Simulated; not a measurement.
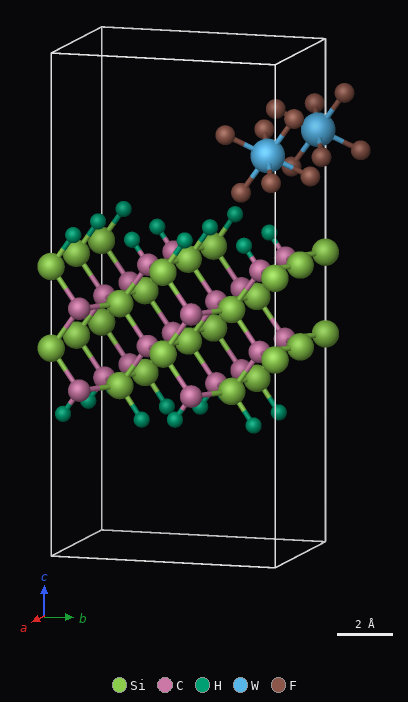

**Figure 1.** The structure (ball-and-stick view of the cell of the calculation, with the vacuum cut short, seen slightly off an axis). An atom can appear more than once, as a periodic image.

## WSi16H16C16F6: single-point calculation (part 1 of 2)

- system: WSi16H16C16F6 (slab, 55 atoms in the cell)
- method: DFT PBE+D3(BJ), scalar-relativistic, plane waves, PAW, no spin polarisation

The structure derives from an entry of the Crystallography Open Database. It belongs to a series of runs on one base structure; here: the whole at its places in the relaxed adsorbed structure.

### Log
```
Engine: dft, aarch64-unknown-linux-gnu
Pseudopotentials: kind: paw
Pseudopotential: Si, paw, valence charge 4, recommended cutoff 420 eV (normal), Si.paw
Pseudopotential: C, paw, valence charge 4, recommended cutoff 420 eV (normal), C.paw
Pseudopotential: H, paw, valence charge 1, recommended cutoff 420 eV (normal), H.paw
Pseudopotential: W, paw, valence charge 14, recommended cutoff 420 eV (normal), W.paw
Pseudopotential: F, paw, valence charge 7, recommended cutoff 420 eV (normal), F.paw
Functional definition: PBE
  parameter kappa = 0.804
  parameter beta = 0.06672455060314922
  exchange = pbe_x(kappa = kappa, mu = beta*pi^2/3)
  correlation = pbe_c(beta = beta)
Crystal: 55 atoms, lattice volume = 1533.212 Å³
Basis set: ecut = 420 eV, 29907 PW (Γ), exchange–correlation on 90×120×384 points (8 copies of the dense FFT grid, shifted against one another)
Bands: 155, of which v1, the nominal top of the filled ones, is band 100 counted from 1 (99 counted from 0)
Symmetry: 1 space group operations
Space group: P1 (ITA 1), of the structure as read, at distance tolerance 1.2e-4 Å
k-points: 4 of 6 (time reversal used)
Non-local potential: Si, projectors of the file, l = 0: 2, l = 1: 2, l = 2: 2
Non-local potential: C, projectors of the file, l = 0: 2, l = 1: 2, l = 2: 1
Non-local potential: H, projectors of the file, l = 0: 2, l = 1: 1
Non-local potential: W, projectors of the file, l = 0: 3, l = 1: 2, l = 2: 2, l = 3: 1
Non-local potential: F, projectors of the file, l = 0: 2, l = 1: 2, l = 2: 1
PAW form: soft (Blöchl's): semilocal exchange-correlation on the pseudo side does not see the compensation charge
PAW one-centre angular grid: Si, 110 points (default); XC on 64 Gauss nodes
PAW one-centre angular grid: C, 110 points (default); XC on 64 Gauss nodes
PAW one-centre angular grid: H, 110 points (default); XC on 64 Gauss nodes
PAW one-centre angular grid: W, 590 points (default); XC on 64 Gauss nodes
PAW one-centre angular grid: F, 110 points (default); XC on 64 Gauss nodes
Initial density: superposition of atomic densities (neutral atoms: chi_scale 0, normalization atom), corrected by the library's trained network
Initial wavefunctions: pseudopotential atomic-orbital guess
Functional: x = pbe(κ = 0.804, μ = 0.2195149727645171), c = pbe(β = 0.06672455060314922)
SCF iter   1: F=—  HF=-29694.662325 eV  |F-HF|=—  |Δ(HF+E_count)|=         —  Δρ=3.36e-3  dr2=5.19e-1  ethr=1.77e-3  p=-0.482 e·Å  D=-5.69e-2 V/Å  ΔV_dip=1.63 eV  dr2_dipole=8.66e-2  V_vac-E_F(+/−)=5.69/4.06 eV  ⟨swp⟩=7.5  Hψ=3323  notcnv=0  defer=106
efield: sawtooth ramp at fractional position 0.9642 (placed from the atoms, in the widest stretch of the axis that holds none; the zero of the levels goes with the place), width 0.0400; the density the first Hamiltonian is built on has a dipole p = -0.482 e·Å; the dipole correction subtracts the counter field D = -5.69e-2 V/Å, which shifts the + side's vacuum level by +1.63 eV against the − side's; the planar-averaged density in the ramp window peaks in size at 3.1e-6 e/Å³
preconditioner: auto → Resta (q_TF=auto, 1.943 Å⁻¹)  ε∞=2.2  [insulator: Δε(μ)=1.163 eV  Ē_g=11.589 eV  σ=0.050 eV  W_gap=1.00  n_scr=182 (ndim 8)  ℏωp=12.7 eV  f_vac=0.612  D(μ)=0.00/eV (n_scr^D=0)  ε∞_Penn≈2.2  vacuum switching on, ρ_ref=9.7e-3 e/Å³]
SCF iter   2: F=—  HF=-29694.487866 eV  |F-HF|=—  |Δ(HF+E_count)|=   1.74e-1  Δρ=1.68e-3  dr2=1.00e-1  ethr=2.60e-4  p=-0.140 e·Å  D=-1.66e-2 V/Å  ΔV_dip=0.48 eV  dr2_dipole=5.04e-4  V_vac-E_F(+/−)=5.53/5.06 eV  ⟨swp⟩=3.0  Hψ=1069  notcnv=0  defer=190
SCF iter   3: F=—  HF=-29694.486873 eV  |F-HF|=—  |Δ(HF+E_count)|=   9.92e-4  Δρ=3.05e-3  dr2=8.78e-1  ethr=5.02e-5  p=-0.076 e·Å  D=-8.96e-3 V/Å  ΔV_dip=0.26 eV  dr2_dipole=2.63e-1  V_vac-E_F(+/−)=5.40/5.14 eV  ⟨swp⟩=2.8  Hψ=1042  notcnv=0  defer=186  recentre
SCF iter   4: F=—  HF=-29694.485236 eV  |F-HF|=—  |Δ(HF+E_count)|=   1.64e-3  Δρ=9.37e-4  dr2=7.07e-2  ethr=5.02e-5  p=-0.214 e·Å  D=-2.52e-2 V/Å  ΔV_dip=0.72 eV  dr2_dipole=2.09e-2  V_vac-E_F(+/−)=5.55/4.83 eV  ⟨swp⟩=2.2  Hψ=762  notcnv=0  defer=186
SCF iter   5: F=—  HF=-29694.473463 eV  |F-HF|=—  |Δ(HF+E_count)|=   1.18e-2  Δρ=6.44e-4  dr2=4.85e-2  ethr=3.54e-5  p=-0.168 e·Å  D=-1.98e-2 V/Å  ΔV_dip=0.57 eV  dr2_dipole=1.49e-2  V_vac-E_F(+/−)=5.51/4.94 eV  ⟨swp⟩=1.0  Hψ=716  notcnv=0  defer=189
SCF iter   6: F=—  HF=-29694.463185 eV  |F-HF|=—  |Δ(HF+E_count)|=   1.03e-2  Δρ=3.45e-4  dr2=1.36e-2  ethr=2.42e-5  p=-0.115 e·Å  D=-1.36e-2 V/Å  ΔV_dip=0.39 eV  dr2_dipole=3.96e-3  V_vac-E_F(+/−)=5.44/5.05 eV  ⟨swp⟩=1.0  Hψ=430  notcnv=0  defer=189
SCF iter   7: F=—  HF=-29694.465150 eV  |F-HF|=—  |Δ(HF+E_count)|=   1.96e-3  Δρ=1.03e-3  dr2=1.30e-1  ethr=6.80e-6  p=-0.092 e·Å  D=-1.09e-2 V/Å  ΔV_dip=0.31 eV  dr2_dipole=4.01e-2  V_vac-E_F(+/−)=5.42/5.11 eV  ⟨swp⟩=1.5  Hψ=720  notcnv=0  defer=186  recentre
SCF iter   8: F=—  HF=-29694.463073 eV  |F-HF|=—  |Δ(HF+E_count)|=   2.08e-3  Δρ=3.17e-4  dr2=1.12e-2  ethr=6.80e-6  p=-0.115 e·Å  D=-1.36e-2 V/Å  ΔV_dip=0.39 eV  dr2_dipole=3.31e-3  V_vac-E_F(+/−)=5.44/5.05 eV  ⟨swp⟩=1.0  Hψ=434  notcnv=0  defer=186
SCF iter   9: F=—  HF=-29694.463197 eV  |F-HF|=—  |Δ(HF+E_count)|=   1.24e-4  Δρ=3.19e-4  dr2=1.27e-2  ethr=5.60e-6  p=-0.118 e·Å  D=-1.39e-2 V/Å  ΔV_dip=0.40 eV  dr2_dipole=4.06e-3  V_vac-E_F(+/−)=5.45/5.05 eV  ⟨swp⟩=1.0  Hψ=434  notcnv=0  defer=186
SCF iter  10: F=—  HF=-29694.462502 eV  |F-HF|=—  |Δ(HF+E_count)|=   6.95e-4  Δρ=2.28e-5  dr2=3.87e-5  ethr=5.60e-6  p=-0.107 e·Å  D=-1.26e-2 V/Å  ΔV_dip=0.36 eV  dr2_dipole=1.36e-5  V_vac-E_F(+/−)=5.43/5.07 eV  ⟨swp⟩=1.0  Hψ=434  notcnv=0  defer=186
SCF iter  11: F=—  HF=-29694.462636 eV  |F-HF|=—  |Δ(HF+E_count)|=   1.33e-4  Δρ=4.85e-5  dr2=2.80e-4  ethr=1.94e-8  p=-0.108 e·Å  D=-1.28e-2 V/Å  ΔV_dip=0.37 eV  dr2_dipole=8.61e-5  V_vac-E_F(+/−)=5.44/5.07 eV  ⟨swp⟩=2.0  Hψ=818  notcnv=0  defer=186
SCF iter  12: F=—  HF=-29694.462626 eV  |F-HF|=—  |Δ(HF+E_count)|=   1.01e-5  Δρ=8.52e-6  dr2=7.98e-6  ethr=1.94e-8  p=-0.108 e·Å  D=-1.27e-2 V/Å  ΔV_dip=0.36 eV  dr2_dipole=2.54e-6  V_vac-E_F(+/−)=5.44/5.07 eV  ⟨swp⟩=1.0  Hψ=434  notcnv=0  defer=186
SCF iter  13: F=—  HF=-29694.462626 eV  |F-HF|=—  |Δ(HF+E_count)|=   3.19e-7  Δρ=1.20e-5  dr2=1.77e-5  ethr=3.99e-9  p=-0.107 e·Å  D=-1.26e-2 V/Å  ΔV_dip=0.36 eV  dr2_dipole=5.55e-6  V_vac-E_F(+/−)=5.44/5.07 eV  ⟨swp⟩=1.2  Hψ=435  notcnv=0  defer=186
SCF iter  14: F=—  HF=-29694.462625 eV  |F-HF|=—  |Δ(HF+E_count)|=   5.70e-7  Δρ=2.47e-6  dr2=7.66e-7  ethr=3.99e-9  p=-0.107 e·Å  D=-1.27e-2 V/Å  ΔV_dip=0.36 eV  dr2_dipole=2.58e-7  V_vac-E_F(+/−)=5.44/5.07 eV  ⟨swp⟩=1.0  Hψ=434  notcnv=0  defer=186
SCF iter  15: F=—  HF=-29694.462625 eV  |F-HF|=—  |Δ(HF+E_count)|=   1.80e-8  Δρ=1.72e-6  dr2=2.68e-7  ethr=3.83e-10  p=-0.107 e·Å  D=-1.27e-2 V/Å  ΔV_dip=0.36 eV  dr2_dipole=7.18e-8  V_vac-E_F(+/−)=5.44/5.07 eV  ⟨swp⟩=1.8  Hψ=522  notcnv=0  defer=186
SCF iter  16: F=—  HF=-29694.462625 eV  |F-HF|=—  |Δ(HF+E_count)|=   6.44e-9  Δρ=1.00e-6  dr2=1.22e-7  ethr=5.00e-11  p=-0.107 e·Å  D=-1.27e-2 V/Å  ΔV_dip=0.36 eV  dr2_dipole=3.92e-8  V_vac-E_F(+/−)=5.44/5.07 eV  ⟨swp⟩=25.2  Hψ=4103  notcnv=0
SCF iter  17: F=-29694.462625 eV  HF=-29694.462625 eV  |F-HF|=4.35e-9  |Δ(HF+E_count)|=   4.33e-9  Δρ=1.68e-7  dr2=3.20e-9  ethr=5.00e-11  p=-0.107 e·Å  D=-1.27e-2 V/Å  ΔV_dip=0.36 eV  dr2_dipole=9.64e-10  V_vac-E_F(+/−)=5.44/5.07 eV  ⟨swp⟩=4.0  Hψ=1532  notcnv=0
SCF 1 converged in 17 iterations: F = -29694.462625 eV  dr2 = 3.20e-9
  greatest PAW one-centre occupation: 1.000 electrons in one spin orbital (limit 2), on the W atom at site 48 (counted from 0), in its partial waves of l = 0
```

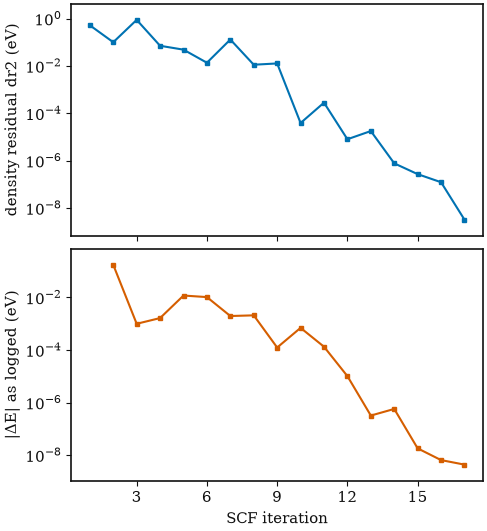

**Figure 2.** Convergence of the self-consistent field: density residual dr2 and size of the energy change against the SCF iteration. The residual falls unevenly and jumps up by a factor of two or more 4 times on the way down.

```
SCF converged after 17 iterations
Free energy (F): -29694.462625 eV
Harris-Foulkes:  -29694.462625 eV  (|F-HF|=4.35e-9)
Internal energy: -29694.455209 eV  (E = F + TS)
E sigma→0 (E₀):  -29694.458917 eV
Entropy (-TS):   -0.007416 eV (-0.135 meV/atom)
Fermi energy:    -1.217277 eV
Dipole field:    D = -0.012665 V/Å  (p = -0.107312 e·Å, saw-weighted, corrected)
Work function:   Φ+ = 5.4351 eV   Φ− = 5.0720 eV
Levels:          The Fermi level and band energies are counted from a zero that moves with the ramp; work functions are not
--- Per-component energies (eV) ---
  E_band       = -2027.388133
  E_kinetic    = 4060.118082
  E_local      = -121149.573557  (includes V_loc(G=0)·N_el)
  E_nonlocal   = 1296.358319
  E_hartree    = 58607.803244
  E_xc         = -2566.829528
  E_vxc        = -2772.249540  (∫ρ·V_xc dr)
  E_paw        = -19565.627749  (= ΣΔE_a)
  E_vpaw       = -676.421900  (= ΣTr[D̂ρ^β])
  E_aug_tail   = -0.008198  (compensation charges beyond the density's cutoff)
  E_efield     = 0.000680  (sawtooth field / dipole correction)
  E_vefield    = -1.213334  (∫n·V_field dr)
  E_ewald      = 49631.522112
  E_disp       = -8.218613  (pairwise vdW)
  E_smearing   = -0.007416  (= −TS)
  E_closure    = 0.000000  (closes the sum)
  Σ components = -29694.462625   (vs F -29694.462625, Δ=0.00e0)
--- Forces (eV/Å), atoms counted from 1 ---
  atom   1  Si    -0.00063807    -0.38707044    -0.05489046
  atom   2  Si    -0.00183175    -0.38888518    -0.05490018
  atom   3  Si     0.00082403    -0.38450160    -0.05633495
  atom   4  Si     0.00193365    -0.38934567    -0.05408700
  atom   5  C      0.00010978     0.49991871     0.24549414
  atom   6  C     -0.00016471     0.50065140     0.24695625
  atom   7  C     -0.00005905     0.49647295     0.23494215
  atom   8  C      0.00016168     0.49878117     0.24525922
  atom   9  Si     0.00054677    -0.05309198    -0.08832567
  atom  10  Si     0.00144815    -0.05497109    -0.08624587
  atom  11  Si     0.00065842    -0.05313934    -0.08675444
  atom  12  Si    -0.00059348    -0.05525554    -0.12893834
  atom  13  C      0.00035180    -0.06464014    -0.10113058
  atom  14  C     -0.00434715    -0.05425099    -0.08943113
  atom  15  C      0.00109010    -0.06612442    -0.08506810
  atom  16  C      0.00535977    -0.05165601    -0.09490937
  atom  17  Si     0.00138292    -0.00244772     0.00006941
  atom  18  Si    -0.00094662     0.00019406     0.00145847
  atom  19  Si    -0.00174409    -0.00260293    -0.00022261
  atom  20  Si     0.00117093     0.00349924     0.00272683
  atom  21  C     -0.00042402     0.00158687     0.00223183
  atom  22  C     -0.00028433     0.00584168     0.00207733
  atom  23  C      0.00043361     0.00047873     0.00065051
  atom  24  C      0.00052905     0.00062430     0.00248865
  atom  25  Si    -0.00167087    -0.00875255     0.00931676
  atom  26  Si     0.00012873     0.00147570     0.00335704
  atom  27  Si    -0.00010353    -0.00418993    -0.00656069
  atom  28  Si    -0.00028072    -0.00355607    -0.00118388
  atom  29  C      0.00236909    -0.00003092     0.00086755
  atom  30  C     -0.00259444    -0.00524070    -0.00004510
  atom  31  C     -0.00181561    -0.00014820     0.00013068
  atom  32  C      0.00561001     0.00010420     0.00448521
  atom  33  H      0.00003319    -0.00010235    -0.00058584
  atom  34  H      0.00003283     0.00011473    -0.00012047
  atom  35  H     -0.00003409    -0.00011688    -0.00053401
  atom  36  H     -0.00003660     0.00010747    -0.00016486
  atom  37  H     -0.00002244    -0.00060306    -0.00078020
  atom  38  H      0.00000242    -0.00032007    -0.00034378
  atom  39  H      0.00001976    -0.00086691    -0.00038345
  atom  40  H     -0.00000168    -0.00031972    -0.00042648
  atom  41  H     -0.00130920     0.00315344    -0.00002668
  atom  42  H     -0.00008916    -0.00188100    -0.00314208
  atom  43  H      0.00050090     0.00188347     0.00397796
  atom  44  H      0.00003673     0.00068218     0.00112386
  atom  45  H     -0.00056322     0.00164218    -0.00098194
  atom  46  H      0.00063504     0.00245573    -0.00151238
  atom  47  H      0.00018168     0.00126182    -0.00070043
  atom  48  H     -0.00244322     0.00258560    -0.00619968
  atom  49  W     -0.00485271     0.00113030    -0.00189586
  atom  50  F     -0.00236178    -0.01095374    -0.01306856
  atom  51  F      0.00215661     0.01493276     0.01398938
  atom  52  F      0.02017395     0.01073700    -0.00127427
  atom  53  F     -0.01853887    -0.00700381     0.00242389
  atom  54  F     -0.00236778     0.00360892     0.00056787
  atom  55  F      0.00224076    -0.00185677    -0.00347822
  max |Σ_I F_I| component: 5.26e-5 eV/Å
--- Band table (eV) ---
  k-point 0: bands = ["-79.7669", "-44.0496", "-44.0420", "-44.0391", "-26.7995", "-26.6014", "-26.5848", "-25.8251", "-25.7991", "-25.7874", "-16.1289", "-14.7513", "-14.6435", "-14.6047", "-13.6589", "-13.6169", "-13.2341", "-13.2046", "-12.9934", "-12.7991", "-12.7594", "-12.2819", "-12.2570", "-12.0019", "-11.9792", "-11.7549", "-10.0653", "-10.0240", "-9.3502", "-9.3336", "-9.3015", "-9.2663", "-9.2565", "-9.2493", "-9.2388", "-9.2131", "-8.7144", "-8.6988", "-8.6924", "-8.4079", "-8.3794", "-8.0693", "-7.7365", "-7.7219", "-7.6835", "-7.4980", "-7.4505", "-7.4300", "-7.2634", "-7.1952", "-7.0552", "-7.0429", "-7.0327", "-7.0022", "-6.9956", "-6.9306", "-6.6105", "-6.5985", "-6.5160", "-6.4499", "-6.4413", "-6.4401", "-6.2761", "-5.5288", "-5.4677", "-5.4620", "-5.2412", "-5.2289", "-5.1221", "-5.1187", "-4.8488", "-4.8406", "-4.4932", "-4.4778", "-4.4612", "-4.4332", "-4.3102", "-4.2957", "-4.2103", "-4.1477", "-3.9671", "-3.2973", "-3.2908", "-3.2884", "-3.2706", "-3.1804", "-3.1773", "-2.9668", "-2.9538", "-2.8872", "-2.8571", "-2.8221", "-2.3706", "-2.3458", "-2.3307", "-2.2203", "-2.0554", "-2.0014", "-1.7668", "-1.2538", "-1.1459", "-1.1325", "-1.1257", "1.1555", "1.2856", "1.3011", "2.7663", "2.8722", "3.3208", "3.3416", "3.3993", "3.6984", "3.7255", "3.7471", "3.8283", "3.8558", "3.8793", "3.9367", "4.0035", "4.0265", "4.0494", "4.1135", "4.1792", "4.4642", "4.5286", "4.6945", "4.7347", "4.7765", "4.8010", "4.8658", "4.8954", "4.9220", "5.0050", "5.0105", "5.1362", "5.2695", "5.3316", "5.5052", "5.5371", "5.6342", "5.6740", "5.7493", "5.8721", "5.9712", "5.9891", "6.0464", "6.0730", "6.1802", "6.2046", "6.2206", "6.2972", "6.3147", "6.3709", "6.5074", "6.6359"]
```

Time and hardware: the PBE+D3(BJ) single point behind this (55 atoms in its input) needed 50 s on 4 threads of Arm Neoverse V2, with a peak memory of 3.7 GiB. The command was `dft run input.yaml --threads 4 --pin off --max-ram 10240MiB --backend cpu --events-out ev --progress --plain --runs-dir out`. The host was shared, and the program was a development build.
